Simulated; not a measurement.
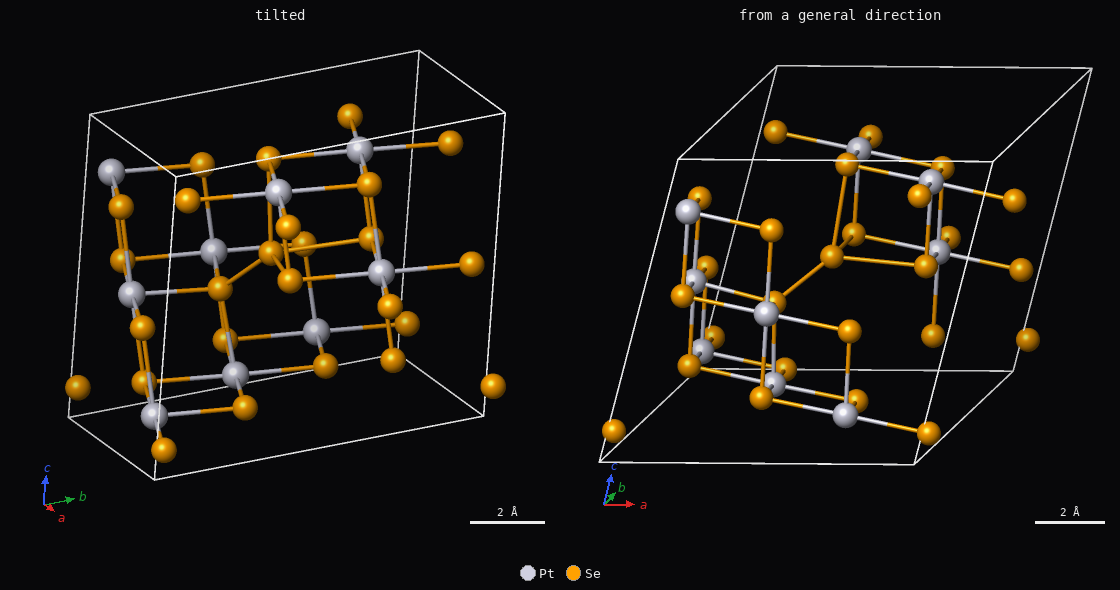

Ball-and-stick representation of a periodic structure, projected slightly off an axis and from a general direction. One supercell is outlined, and atoms on its boundary appear in each equivalent place. The host is PtSe$_{2}$, in a cell of 27 sites, and the cell carries a charge of -1.

What imperfection does the supercell contain?

An interstitial selenium atom. It is bonded to four Se at about 2.3 to 2.8 Å.

Computed with an electronic-structure code, DFT PBE, scalar-relativistic, plane waves, PAW. Settings: wavefunction cutoff 420 eV, the zone sampled with 2×2×2 points, Gaussian smearing of 0.01 eV, collinear spins.

Does the calculation give a net moment?

Yes, a net moment of 1.0 μB per cell in this solution.

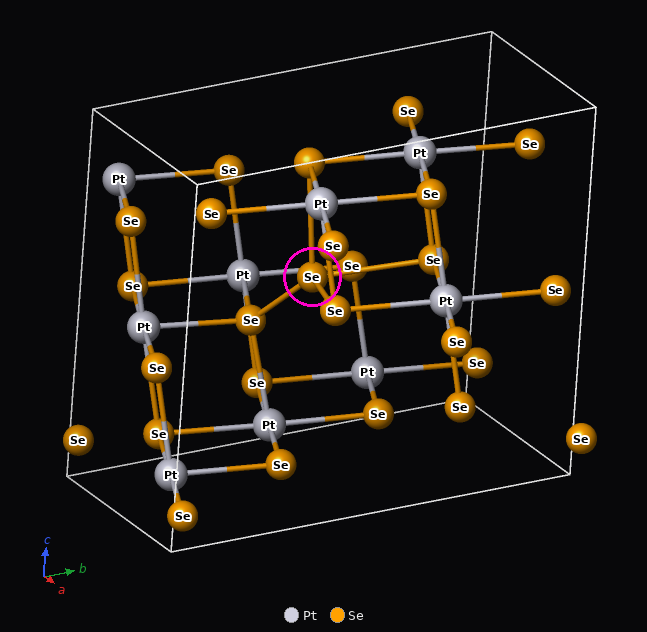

The same cell with a ring at the defect's site.

The atoms were relaxed in the host's cell with the program, DFT PBE, scalar-relativistic, plane waves, PAW.

Timing: the PBE relaxation behind this (28 atoms in its input) needed 7 min (wall time) on 4 threads of Arm Neoverse V2, with a peak memory of 4.1 GiB. The machine was shared, so the time is rough. The program was a development build.
